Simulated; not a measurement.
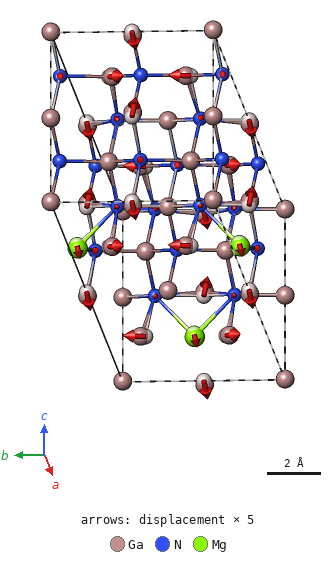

This is a relaxation of a defect cell of composition MgGa₈N₈ (cell charge +2). The starting structure is drawn faded, the final one solid; red arrows show the displacements, magnified 5 times.

Style: ball-and-stick. Shown: the conventional cell (2 times the calculation's cell) (origin shifted), from a free direction. Lengths and directions refer to the drawn axes.

Case: Mg interstitial, charge +2, atoms relaxed.

Computed with DFT PBE, scalar-relativistic, plane waves, PAW. (plane-wave cutoff 420 eV; k-point mesh 3 × 3 × 3; occupations gaussian; smearing width 0.02 eV; no spin polarisation; atoms relaxed in a fixed cell; force threshold 0.02 eV/Å; at most 60 steps)

What happened in the run?

Answer. The energy falls by 3.829 eV per cell of the calculation in 4 accepted moves (5 points after the start). The largest force component goes from 7.2 to 0.0054 eV/Å. 1 step only repeated the SCF at the same geometry. The atom that moves furthest is a Ga atom (0.19 Å along [1 0 3]). Largest moves by element: Ga 0.19 Å, Mg 0.10 Å, N 0.05 Å. The cell doesn't change. Near-neighbour distances that change, for instance: Ga–Mg 1.887 → 2.149 Å, Ga–Mg 1.947 → 2.149 Å, Ga–N 1.970 → 1.790 Å, Ga–Mg 1.984 → 2.149 Å. Among the angles between lasting bonds that change: Ga–N–Ga 109.5° → 121.2°, N–Ga–N 109.5° → 103.0°, N–Ga–N 109.5° → 115.4°. The run took 50 s on 4 threads of Arm Neoverse V2 (shared host), peak memory 0.78 GiB.

Limits of the set-up: the periodic images lie only 6.4 Å apart, so the values are limited by the cell's size; the cell is charged, on a uniform background, and energies carry no finite-size correction.
